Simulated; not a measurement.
**What a change does: single-point calculation on MoSi₂**

System: MoSi₂ (3 atoms in the cell).
Method of run 1: DFT PBEsol, scalar-relativistic, plane waves, PAW, PAW set soft_1, no spin polarisation.

The structure derives from an entry of the Crystallography Open Database. Text and figures count atoms from 1; the logs count them from 0 in places.

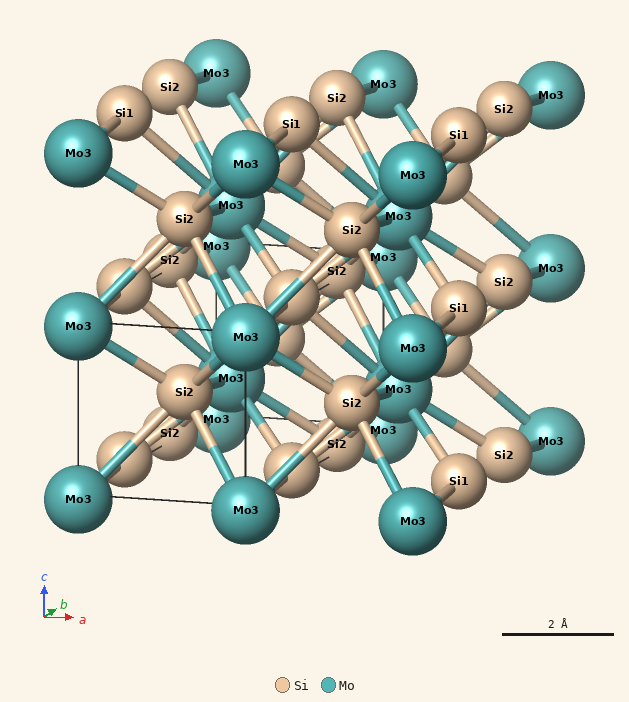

**Figure 1.** The input geometry (ball-and-stick view of the cell 2 times as large as that of the calculation, set on its symmetry axes, repeated 2 × 1 × 2, seen slightly off an axis; atoms are numbered from 1 in the order of the input). An atom can appear more than once, as a periodic image.

**Input file, run 1**
```yaml
crystal:
  lattice:
    - [-1.5951226549, 1.5951226549, 3.9109090651]
    - [1.5951226549, -1.5951226549, 3.9109090651]
    - [1.5951226549, 1.5951226549, -3.9109090651]
  atoms:
    - { symbol: Si, position: [0.3350567058, 0.2867845558, -0.04827215] }
    - { symbol: Si, position: [0.6649432942, 0.6166711442, -0.04827215] }
    - { symbol: Mo, position: [0.0, 0.0282589543, 0.0282589543] }
basis:
  ecutwfc: 420
kpoints:
  mp_grid: { grid: [18, 18, 18] }
hamiltonian:
  xc: pbesol
  pseudopotentials: { kind: paw, paw: { folder: soft_1 } }
scf:
  occupations: { method: gaussian, width: 0.15 }
output:
  forces: true
  stress: true
  eigenvalues: true
```

Command:
```bash
dft run input.yaml --threads 2 --pin off --max-ram 4096MiB --backend cpu --events-out ev --progress --plain --runs-dir out
```

Hardware: 2 threads of Arm Neoverse V1, 24 GiB of memory available, shared host.

**Output, shortened to warnings, some set-up lines, iterations and results (run 1)**
```
Warning: [file] the record states the generating functional pbe (its physics header spells it `PBE`), which answers neither for hamiltonian.xc's functional nor for the pbesol family's — results may be inconsistent (PPs are generated against a specific XC)
Warning: [file] the record states the generating functional pbe (its physics header spells it `PBE`), which answers neither for hamiltonian.xc's functional nor for the pbesol family's — results may be inconsistent (PPs are generated against a specific XC)
Basis set: ecut = 420 eV, 769 PW (Γ), FFT grids on a1+a3, a2+a3, a3, exchange–correlation on 48×48×64 points (8 copies of the dense FFT grid, shifted against one another)
Symmetry: 4 space group operations
k-points: 865 of 5832 (time reversal used)
Initial density: superposition of atomic densities (chi_scale 0.1, normalization cell, long waves kept (reshape's long-wave potential 0.00 eV rms))
[...]
SCF iter   1: F=—  HF=-6143.214623 eV  |F-HF|=—  |Δ(HF+E_count)|=         —  Δρ=9.20e-2  dr2=4.82e0  ethr=3.10e-3  ⟨swp⟩=5.5  Hψ=75568  notcnv=0
SCF iter   2: F=—  HF=-6142.092532 eV  |F-HF|=—  |Δ(HF+E_count)|=    1.12e0  Δρ=3.28e-2  dr2=3.30e-1  ethr=3.10e-3  ⟨swp⟩=2.3  Hψ=32324  notcnv=0
SCF iter   3: F=—  HF=-6142.020035 eV  |F-HF|=—  |Δ(HF+E_count)|=   7.25e-2  Δρ=1.51e-2  dr2=7.41e-2  ethr=1.50e-3  ⟨swp⟩=2.4  Hψ=19970  notcnv=0
SCF iter   4: F=—  HF=-6142.000871 eV  |F-HF|=—  |Δ(HF+E_count)|=   1.92e-2  Δρ=2.35e-3  dr2=2.45e-3  ethr=3.37e-4  ⟨swp⟩=2.3  Hψ=20304  notcnv=0
SCF iter   5: F=—  HF=-6142.000218 eV  |F-HF|=—  |Δ(HF+E_count)|=   6.53e-4  Δρ=3.53e-4  dr2=8.82e-5  ethr=1.12e-5  ⟨swp⟩=2.7  Hψ=21096  notcnv=0
SCF iter   6: F=—  HF=-6142.000194 eV  |F-HF|=—  |Δ(HF+E_count)|=   2.34e-5  Δρ=3.13e-5  dr2=4.80e-7  ethr=4.01e-7  ⟨swp⟩=2.3  Hψ=17292  notcnv=0
SCF iter   7: F=-6142.000194 eV  HF=-6142.000194 eV  |F-HF|=6.40e-9  |Δ(HF+E_count)|=   1.90e-7  Δρ=5.28e-6  dr2=1.20e-8  ethr=4.55e-10  ⟨swp⟩=6.0  Hψ=63282  notcnv=0
SCF 1 converged in 7 iterations: F = -6142.000194 eV  dr2 = 1.20e-8
SCF converged after 7 iterations
Free energy (F): -6142.000194 eV
Harris-Foulkes:  -6142.000194 eV  (|F-HF|=6.40e-9)
Internal energy: -6141.997247 eV  (E = F + TS)
E sigma→0 (E₀):  -6141.998721 eV
Entropy (-TS):   -0.002947 eV (-0.982 meV/atom)
Fermi energy:    16.040674 eV
--- Per-component energies (eV) ---
  E_band       = -44.528340
  E_kinetic    = 514.346829
  E_local      = -1133.437454  (includes V_loc(G=0)·N_el)
  E_nonlocal   = 195.412593
  E_hartree    = 432.754374
  E_xc         = -292.324711
  E_vxc        = -321.806809  (∫ρ·V_xc dr)
  E_paw        = -4150.172788  (= ΣΔE_a)
  E_vpaw       = -164.551159  (= ΣTr[D̂ρ^β])
  E_aug_tail   = 0.000117  (compensation charges beyond the density's cutoff)
  E_ewald      = -1708.848628
  E_core_change = 0.272421  (= ΣΔE_core)
  E_smearing   = -0.002947  (= −TS)
  E_closure    = 0.000000  (closes the sum)
  Σ components = -6142.000194   (vs F -6142.000194, Δ=0.00e0)
--- Forces (eV/Å), atoms counted from 1 ---
  atom   1  Si     1.23678292     0.00000000    -0.34766159
  atom   2  Si     1.23678292     0.00000000     0.34766159
  atom   3  Mo    -2.47356491     0.00000000     0.00000000
  max |Σ_I F_I| component: 9.40e-7 eV/Å
--- Stress (GPa, compression-positive) ---
        3.075451       0.000000       0.000000
        0.000000       6.582404       0.000000
        0.000000       0.000000       3.191073
  P = ⅓ Tr σ = 4.2830 GPa (42.830 kbar)
```

For run 2 the input was changed thus:
```diff
-  ecutwfc: 420
+  ecutwfc: "600 eV"
+  hubbard: { sites: [{ species: Mo, l: d, u_eff: 2.0 }], double_counting: amf }
```

Predict how the results change.

The total energies belong to different models, so their difference says nothing on which is more stable or more accurate. The largest force goes from 2.474 to 2.437 eV/Å. The SCF takes 8 iterations against 7. The plane waves at Γ go from 769 to 1299. On the same kind of shared host run 2 took about 2.3 times as long.

**Output, shortened to warnings, some set-up lines, iterations and results (run 2)**
```
Warning: [file] the record states the generating functional pbe (its physics header spells it `PBE`), which answers neither for hamiltonian.xc's functional nor for the pbesol family's — results may be inconsistent (PPs are generated against a specific XC)
Warning: [file] the record states the generating functional pbe (its physics header spells it `PBE`), which answers neither for hamiltonian.xc's functional nor for the pbesol family's — results may be inconsistent (PPs are generated against a specific XC)
Basis set: ecut = 600 eV, 1299 PW (Γ), FFT grids on a1+a3, a2+a3, a3, exchange–correlation on 54×54×80 points (8 copies of the dense FFT grid, shifted against one another)
Symmetry: 4 space group operations
k-points: 865 of 5832 (time reversal used)
Initial density: superposition of atomic densities (chi_scale 0.1, normalization cell, long waves kept (reshape's long-wave potential 0.00 eV rms))
[...]
SCF iter   1: F=—  HF=-6143.216434 eV  |F-HF|=—  |Δ(HF+E_count)|=         —  Δρ=9.20e-2  dr2=4.82e0  ethr=3.10e-3  ⟨swp⟩=5.5  Hψ=75797  notcnv=0
SCF iter   2: F=—  HF=-6142.121371 eV  |F-HF|=—  |Δ(HF+E_count)|=    1.10e0  Δρ=3.30e-2  dr2=3.29e-1  ethr=3.10e-3  ⟨swp⟩=2.4  Hψ=32436  notcnv=0
SCF iter   3: F=—  HF=-6142.067079 eV  |F-HF|=—  |Δ(HF+E_count)|=   5.43e-2  Δρ=1.57e-2  dr2=7.74e-2  ethr=1.49e-3  ⟨swp⟩=2.4  Hψ=19826  notcnv=0
SCF iter   4: F=—  HF=-6142.051763 eV  |F-HF|=—  |Δ(HF+E_count)|=   1.53e-2  Δρ=2.84e-3  dr2=2.95e-3  ethr=3.52e-4  ⟨swp⟩=2.5  Hψ=19956  notcnv=0
SCF iter   5: F=—  HF=-6142.050902 eV  |F-HF|=—  |Δ(HF+E_count)|=   8.62e-4  Δρ=3.81e-4  dr2=1.02e-4  ethr=1.34e-5  ⟨swp⟩=2.6  Hψ=21602  notcnv=0
SCF iter   6: F=—  HF=-6142.050881 eV  |F-HF|=—  |Δ(HF+E_count)|=   2.09e-5  Δρ=3.64e-5  dr2=4.74e-7  ethr=4.66e-7  ⟨swp⟩=2.3  Hψ=18046  notcnv=0
SCF iter   7: F=—  HF=-6142.050882 eV  |F-HF|=—  |Δ(HF+E_count)|=   8.68e-7  Δρ=5.67e-6  dr2=1.28e-8  ethr=4.55e-10  ⟨swp⟩=6.3  Hψ=67476  notcnv=0
SCF iter   8: F=-6142.050882 eV  HF=-6142.050882 eV  |F-HF|=9.64e-11  |Δ(HF+E_count)|=   2.72e-9  Δρ=7.53e-7  dr2=2.21e-10  ethr=5.80e-11  ⟨swp⟩=2.0  Hψ=38950  notcnv=0
SCF 1 converged in 8 iterations: F = -6142.050882 eV  dr2 = 2.21e-10
SCF converged after 8 iterations
Free energy (F): -6142.050882 eV
Harris-Foulkes:  -6142.050882 eV  (|F-HF|=9.64e-11)
Internal energy: -6142.048538 eV  (E = F + TS)
E sigma→0 (E₀):  -6142.049710 eV
Entropy (-TS):   -0.002344 eV (-0.781 meV/atom)
Fermi energy:    16.030162 eV
--- Per-component energies (eV) ---
  E_band       = -44.417900
  E_kinetic    = 514.439390
  E_local      = -1133.722982  (includes V_loc(G=0)·N_el)
  E_nonlocal   = 195.410874
  E_hartree    = 432.987151
  E_xc         = -292.333430
  E_vxc        = -321.821736  (∫ρ·V_xc dr)
  E_hubbard    = -0.057189  (on-site DFT+U / exact-exchange correction)
  E_vhub       = -0.114377  (the Hubbard potential's part of the band-sum identity)
  E_paw        = -4150.196176  (= ΣΔE_a)
  E_vpaw       = -164.583475  (= ΣTr[D̂ρ^β])
  E_aug_tail   = 0.000029  (compensation charges beyond the density's cutoff)
  E_ewald      = -1708.848628
  E_core_change = 0.272421  (= ΣΔE_core)
  E_smearing   = -0.002344  (= −TS)
  E_closure    = 0.000000  (closes the sum)
  Σ components = -6142.050882   (vs F -6142.050882, Δ=0.00e0)
DFT+U double counting: amf (around mean field; hamiltonian.hubbard.double_counting)
--- Forces (eV/Å), atoms counted from 1 ---
  atom   1  Si     1.21842976     0.00000000    -0.25603883
  atom   2  Si     1.21842976     0.00000000     0.25603883
  atom   3  Mo    -2.43685647     0.00000000     0.00000000
  max |Σ_I F_I| component: 3.05e-6 eV/Å
--- Stress (GPa, compression-positive) ---
        3.413232       0.000000       0.000000
        0.000000       6.798991       0.000000
        0.000000       0.000000       2.906716
  P = ⅓ Tr σ = 4.3730 GPa (43.730 kbar)
Occupation matrices written to [file]
```

**The two runs side by side**

| quantity | run 1 | run 2 |
| --- | --- | --- |
| outcome | converged | converged |
| free energy per atom (eV) | −2047.3334 | −2047.3503 |
| energy per atom, smearing taken to zero (eV) | −2047.3329 | −2047.3499 |
| gap on the mesh (eV) | 0.00 | 0.00 |
| pressure (GPa) | 4.28 | 4.37 |
| largest force (eV/Å) | 2.474 | 2.437 |
| SCF iterations | 7 | 8 |
| irreducible k-points | 865 | 865 |
| plane waves at Γ | 769 | 1299 |
| wall time (shared host) | 26 s | 61 s |

For both runs: Warnings: the PAW datasets were made with another functional.
